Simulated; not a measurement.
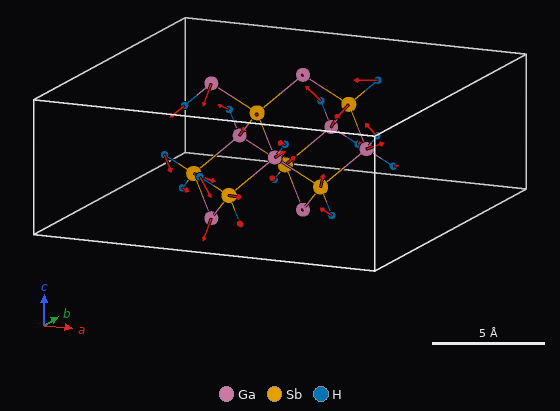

This is a relaxation of a wire of composition Ga3Sb3H7. The starting structure is drawn; red arrows show the displacements (the part carried along by the change of the cell is left out), magnified 5 times.

A ball-and-stick model of the cell of the calculation, with the vacuum cut short, seen slightly off an axis.

Case: wire along [0 0 1], 12 atoms a period, capped with H.

Method: DFT PBE, scalar-relativistic, plane waves, PAW.

Input
```yaml
crystal:
  lattice:
    - [18.7, 0.0, 0.0]
    - [0.0, 19.0, 0.0]
    - [0.0, 0.0, 6.2138412689]
  atoms:
    - { symbol: Ga, position: [0.5436975763, 0.5430076146, 0.0] }
    - { symbol: Sb, position: [0.6267703206, 0.6247686839, 0.75] }
    - { symbol: Ga, position: [0.5436975763, 0.3794854759, 0.5] }
    - { symbol: Ga, position: [0.5436975763, 0.7065297533, 0.5] }
    - { symbol: Sb, position: [0.2944793436, 0.4612465453, 0.25] }
    - { symbol: Sb, position: [0.6267703206, 0.4612465453, 0.25] }
    - { symbol: Ga, position: [0.3775520879, 0.5430076146, 0.5] }
    - { symbol: Ga, position: [0.7098430648, 0.5430076146, 0.5] }
    - { symbol: Sb, position: [0.4606248321, 0.2977244066, 0.25] }
    - { symbol: Sb, position: [0.4606248321, 0.6247686839, 0.25] }
    - { symbol: Ga, position: [0.3775520879, 0.3794854759, 0.0] }
    - { symbol: Sb, position: [0.4606248321, 0.4612465453, 0.75] }
    - { symbol: H, position: [0.6795654521, 0.6767302082, 0.9088822304] }
    - { symbol: H, position: [0.5921702995, 0.3317781116, 0.6458743285] }
    - { symbol: H, position: [0.5921702995, 0.7542371176, 0.3541256715] }
    - { symbol: H, position: [0.4952248532, 0.7542371176, 0.6458743285] }
    - { symbol: H, position: [0.2416842121, 0.5132080695, 0.0911177696] }
    - { symbol: H, position: [0.2416842121, 0.409285021, 0.4088822304] }
    - { symbol: H, position: [0.6795654521, 0.409285021, 0.0911177696] }
    - { symbol: H, position: [0.3290793647, 0.590714979, 0.6458743285] }
    - { symbol: H, position: [0.7583157879, 0.590714979, 0.3541256715] }
    - { symbol: H, position: [0.7583157879, 0.4953002503, 0.6458743285] }
    - { symbol: H, position: [0.5134199637, 0.2457628824, 0.0911177696] }
    - { symbol: H, position: [0.4078297005, 0.2457628824, 0.4088822304] }
    - { symbol: H, position: [0.4078297005, 0.6767302082, 0.0911177696] }
    - { symbol: H, position: [0.3290793647, 0.3317781116, 0.8541256715] }
basis:
  ecutwfc: 420
kpoints:
  mp_grid: { grid: [1, 1, 9] }
hamiltonian:
  xc: pbe
scf:
  occupations: { method: gaussian, width: 0.05 }
output:
  forces: true
  stress: true
  eigenvalues: true
  populations: true
  write_density: true
  write_potential: true
  elf: true
  volumetric_format: npy
relax:
  adjacent_minimum: "off"
  f_tol: 0.02
  max_steps: 45
  cell: { fix: [a, b, alpha, beta, gamma], stress_tol: 0.03 }
```

Run as
```bash
dft run input.yaml --threads 4 --pin off --max-ram 11264MiB --backend cpu --events-out ev --progress --plain --runs-dir out
```

Question: What did the optimiser do to the structure, and how much energy did it gain?

Answer: After 5 accepted moves (7 points after the start) the energy has fallen by 0.814 eV per cell of the calculation. The largest force component goes from 0.88 to 0.015 eV/Å. The line search rejected the trial step at point 3 of the run, counted from 0. The SCF was repeated once at an unchanged geometry on a basis and grid sized afresh for the cell, which shifted the energy by 1.3 meV per cell of the calculation at most. The atom that moves furthest relative to the centre of the atoms is H13 (0.25 Å). By element the largest moves are H 0.25 Å, Ga 0.24 Å, Sb 0.23 Å. Along the periodic axis the drawn cell goes c 6.214 → 6.182 Å (−0.5 %). Some distances before and after: Ga4–Sb10 2.691 → 2.733 Å, Ga11–Sb12 2.691 → 2.650 Å, Ga3–Sb9 2.691 → 2.715 Å, Ga1–Sb2 2.691 → 2.667 Å. Among the angles between lasting bonds that change: H15–Ga4–H16 109.5° → 126.0°, H23–Sb9–H24 109.5° → 95.7°, Sb2–Ga4–Sb10 109.5° → 96.5°.

Timing: the PBE cell relaxation behind this (26 atoms in its input) needed 3 min of wall time on 4 threads of AMD EPYC 9R45 (Zen 5), with a peak memory of 5.1 GiB. The host was shared with other jobs. The program was a development build.
